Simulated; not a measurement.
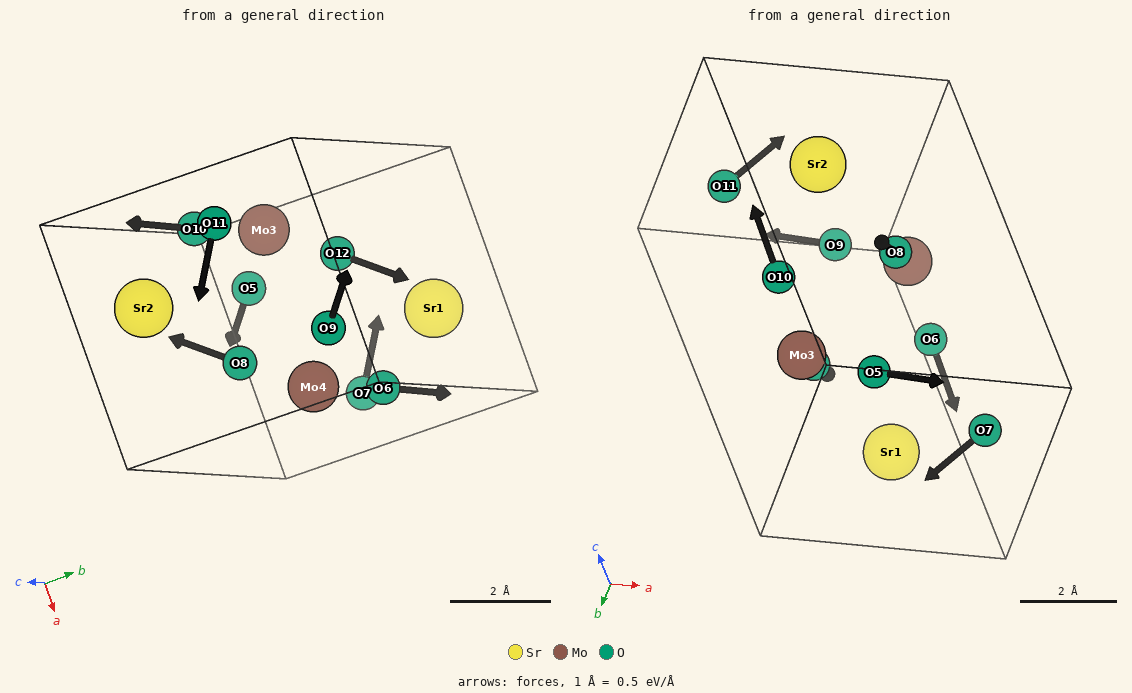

The figure gives a spheres-only picture of the atoms, viewed from two general directions. One cell (the run's own, in a reduced setting) is framed, with atoms on its boundary repeated. The arrows are the computed forces on the atoms.

System: SrMoO4. Level of theory and settings: unnamed code, DFT, PAW plane waves, r2SCAN, 500 eV cutoff, k-points about 0.28 Å⁻¹ apart, Fermi-Dirac smearing of 0.1 eV, no spin polarisation.

> Would an optimiser stop at this geometry?

No. The atoms still feel forces of up to about 0.68 eV/Å, far above a usual threshold of 0.01 to 0.03 eV/Å.

What is drawn is a structure as deposited in the Crystallography Open Database, scaled to 97.8 % of the listed volume; it hasn't been relaxed. The program was used for an electronic-structure calculation on it.

Timing: the run behind this (12 atoms in its input) took 2.5 min (wall time) on one thread (processor not recorded). The program was a development build.
